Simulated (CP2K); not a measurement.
## A series of single points on CdSe

System: CdSe (2 atoms in the cell).
Method: Kohn-Sham DFT of a periodic cell, PBEsol, GTH-PBE with UZH-TZVP basis, no spin polarisation (CP2K 2026.2).

The 6 runs differ only in the geometry, by an even scaling of the cell at fixed fractional positions. The structure derives from a Materials Project entry.

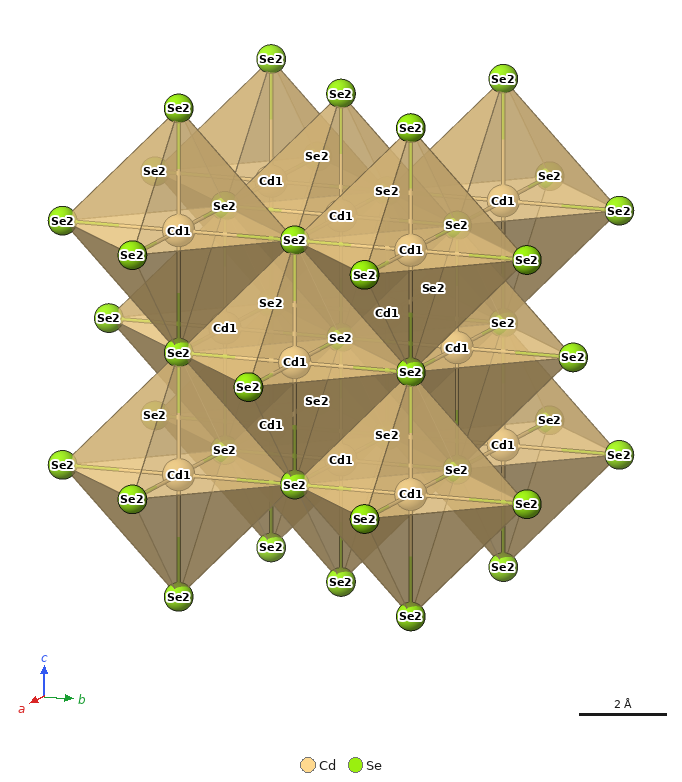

Figure 1. The structure of run 4 (polyhedral view of the cell 4 times as large as that of the calculation, set on its symmetry axes, seen slightly off an axis; polyhedra are completed across the faces of the cell; atoms are numbered from 1 in the order of the input). An atom can appear more than once, as a periodic image.

### Input of run 4
```
&GLOBAL
  PROJECT cdse_eos
  RUN_TYPE ENERGY_FORCE
  PRINT_LEVEL LOW
&END GLOBAL
&FORCE_EVAL
  METHOD QS
  STRESS_TENSOR ANALYTICAL
  &DFT
    BASIS_SET_FILE_NAME BASIS_MOLOPT_UZH
    POTENTIAL_FILE_NAME POTENTIAL_UZH
    WFN_RESTART_FILE_NAME previous-RESTART.kp
    &MGRID
      CUTOFF 450
      REL_CUTOFF 60
      NGRIDS 4
    &END MGRID
    &QS
      METHOD GPW
      EPS_DEFAULT 1.0E-9
    &END QS
    &KPOINTS
      SCHEME MONKHORST-PACK 8 8 8
      GAMMA_CENTERED T
      SYMMETRY T
      SYMMETRY_BACKEND SPGLIB
    &END KPOINTS
    &SCF
      SCF_GUESS RESTART
      EPS_SCF 1.0E-6
      MAX_SCF 100
      ADDED_MOS 10
      CHOLESKY OFF
      EPS_EIGVAL 1.0E-7
      &DIAGONALIZATION ON
        ALGORITHM STANDARD
      &END DIAGONALIZATION
      &MIXING ON
        METHOD BROYDEN_MIXING
        ALPHA 0.4
        BETA 1.5
        NBUFFER 8
      &END MIXING
      &SMEAR ON
        METHOD FERMI_DIRAC
        ELECTRONIC_TEMPERATURE [K] 300.557
      &END SMEAR
    &END SCF
    &XC
      &XC_FUNCTIONAL
        &GGA_X_PBE_SOL
        &END GGA_X_PBE_SOL
        &GGA_C_PBE_SOL
        &END GGA_C_PBE_SOL
      &END XC_FUNCTIONAL
    &END XC
    &PRINT
      &KPOINTS ON
      &END KPOINTS
      &MULLIKEN ON
      &END MULLIKEN
      &MO ON
        ENERGIES T
        OCCUPATION_NUMBERS T
        &EACH
          QS_SCF 0
        &END EACH
        ADD_LAST NUMERIC
      &END MO
    &END PRINT
  &END DFT
  &SUBSYS
    &CELL
      A 4.0913076583 0.0000000000 0.0000000000
      B 2.0456538291 3.5431763668 0.0000000000
      C 2.0456538291 1.1810587890 3.3405387146
      PERIODIC XYZ
    &END CELL
    &COORD
      SCALED
      Cd  0.0000000000 0.0000000000 0.0000000000
      Se  0.5000000000 0.5000000000 0.5000000000
    &END COORD
    &KIND Cd
      BASIS_SET TZVP-MOLOPT-PBE-GTH-q12
      POTENTIAL GTH-PBE-q12
    &END KIND
    &KIND Se
      BASIS_SET TZVP-MOLOPT-PBE-GTH-q6
      POTENTIAL GTH-PBE-q6
    &END KIND
    &PRINT
      &ATOMIC_COORDINATES ON
      &END ATOMIC_COORDINATES
      &CELL ON
      &END CELL
    &END PRINT
  &END SUBSYS
  &PRINT
    &FORCES ON
    &END FORCES
    &STRESS_TENSOR ON
    &END STRESS_TENSOR
  &END PRINT
&END FORCE_EVAL
```

Command:
```bash
OMP_NUM_THREADS=1 cp2k.psmp -i cdse_eos.inp -o cdse_eos.out
```

Run 3 differs from it as follows:
```diff
-      A 4.0913076583 0.0000000000 0.0000000000
-      B 2.0456538291 3.5431763668 0.0000000000
-      C 2.0456538291 1.1810587890 3.3405387146
+      A 4.0371117716 0.0000000000 0.0000000000
+      B 2.0185558857 3.4962413521 0.0000000000
+      C 2.0185558857 1.1654137841 3.2962879583
```

### Results, with one run withheld

```csv
run,volume per atom (Å³),"free energy per atom, from the lowest run given (meV)",pressure (GPa)
1,22.314,1.20,1.19
2,22.788,0.00,−0.34
3,23.263,?,?
4,24.213,19.80,−3.92
5,24.687,32.84,−4.86
6,25.162,48.50,−5.69
```

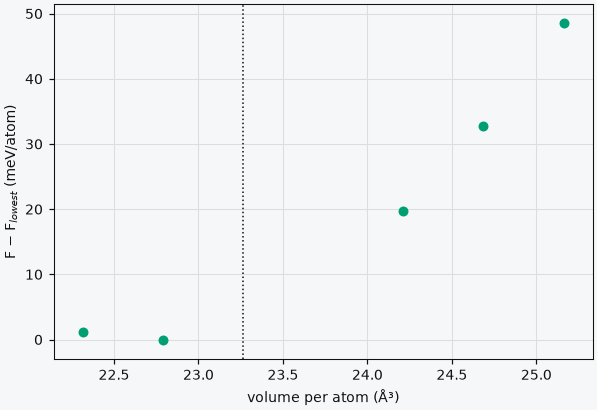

Figure 2. Free energy per atom of the runs given; the dotted line marks run 3.

What should run 3 give?

A cubic polynomial in V^(−2/3) (the Birch–Murnaghan form), fitted to the 5 runs given, misses them by at most 0.01 meV per atom. With x = V^(−2/3) − 0.12089 Å⁻², it reads F = 10.703 − 5496.4 x + 6.9169e+05 x² + 1.6386e+06 x³ (meV per atom). At run 3 it gives 2.99 meV per atom, and the run itself gives 3.00. The slope of the fit gives a pressure −dF/dV of −1.67 GPa there, and the run prints −1.66 GPa. The fit has its minimum at 22.679 Å³ per atom, where V d²F/dV² gives 69.5 GPa: the bulk modulus at this level, since symmetry fixes the shape and the positions.

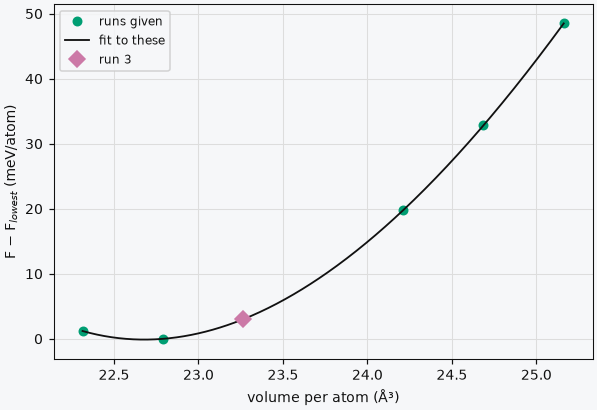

Figure 3. The fit and the withheld run.

### Some lines of the output (run 3)
```
[...]
 CELL_REF| Volume [angstrom^3]:                                        46.526172
                        Smear method:                                FERMI_DIRAC
  Step     Update method      Time    Convergence         Total energy    Change
  Fermi energy:                                                 0.18390176206401
  Total energy:                                               -55.42685139941078
  Total energy (extrapolated to T->0):                        -55.42682827888556
 MO| E(Fermi):            0.183902 a.u.          5.004221 eV
 MO| Band gap:            0.117054 a.u.          3.185188 eV
 MO| Band gap:            0.080172 a.u.          2.181595 eV
 MO| Band gap:            0.083980 a.u.          2.285199 eV
 MO| Band gap:            0.104732 a.u.          2.849905 eV
 MO| Band gap:            0.124392 a.u.          3.384889 eV
 MO| Band gap:            0.159624 a.u.          4.343586 eV
 MO| Band gap:            0.167439 a.u.          4.556248 eV
```

Cost: 6 timed runs behind this (PBEsol single point; inputs of 2 atoms) took 16 to 24 s of wall time each (median 22 s), on one thread of Intel Xeon 6975P-C (Granite Rapids). The hosts were shared with other jobs.
